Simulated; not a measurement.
Read the following structure.

```xyz
8
Lattice="5.6676 0.0000 0.0000 0.0000 5.6676 0.0000 0.0000 0.0000 5.6109" Properties=species:S:1:pos:R:3 pbc="T T T"
Se    4.2507    1.4169    1.4027
Se    1.4169    4.2507    1.4027
Se    1.4169    1.4169    4.2082
Zn    0.0000    0.0000    0.0000
Se    4.2507    4.2507    4.2082
Zn    2.8338    2.8338    0.0000
Zn    2.8338    0.0000    2.8055
Zn    0.0000    2.8338    2.8055
```

**Summarise the structure in words.**

The formula is ZnSe. Strictly the space group is I-4m2 (No. 119, within 0.01 Å). It is a distorted form of a face-centred cubic structure, space group F-43m (No. 216) within 0.25 Å: zinc blende (sphalerite type). It has 8 atoms to the cell (4 Zn, 4 Se). The polyhedra are ZnSe4 tetrahedra; they share corners. About every Se there are four Zn in a tetrahedral arrangement at 2.45 Å. The coordination shell of Zn holds four Se in a tetrahedral arrangement at 2.45 Å. The bonds build a three-dimensional framework.

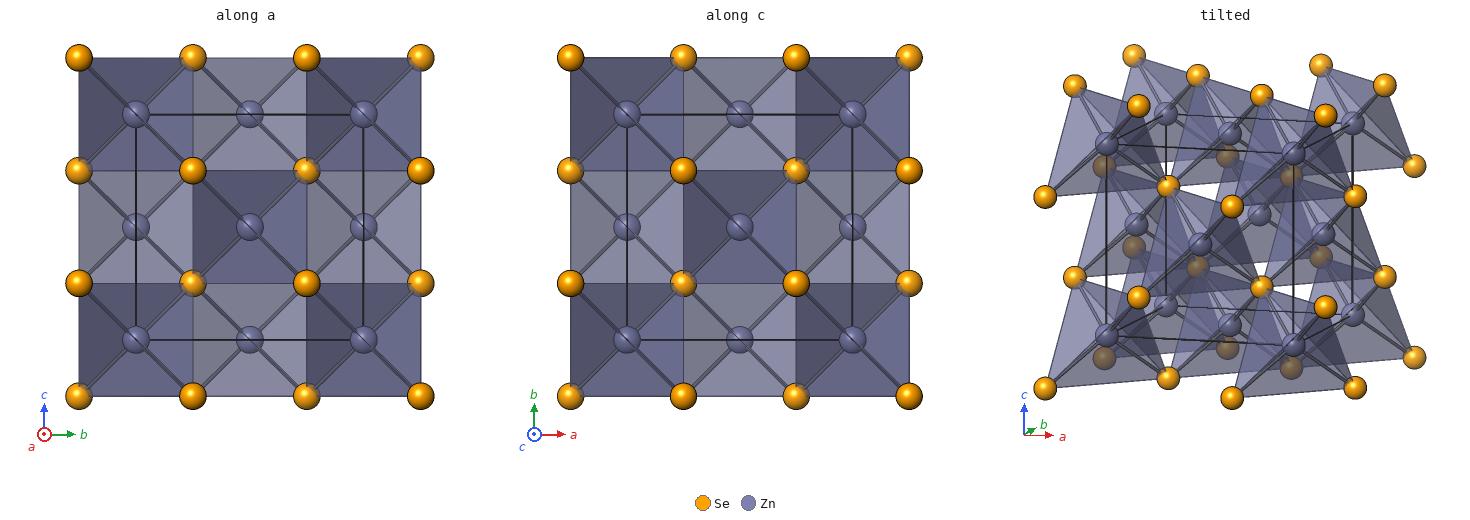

Shown here is a polyhedral view of the crystal, taken along the a axis, along the c axis and slightly off an axis. Atoms at the boundary of the drawn cell (a repeat of the simulation cell) (the box) are drawn once for each face, edge or corner they touch. A few atoms beyond the faces are included.

The initial geometry was a structure as deposited in the Crystallography Open Database. The cell was then strained or its atoms displaced on purpose. It was run through an electronic-structure code as a DFT input.

Time and hardware: a run of the calculation behind this (2 atoms in its input) took 3.2 s (wall time) on one thread of Intel Xeon 6975P-C (Granite Rapids), with a peak memory of 0.42 GiB. Command: `dft run input.yaml --threads 1 --pin off --max-ram 3072MiB --backend cpu --events-out ev --progress --plain --runs-dir out`. The host was shared with other jobs. The program was a development build.
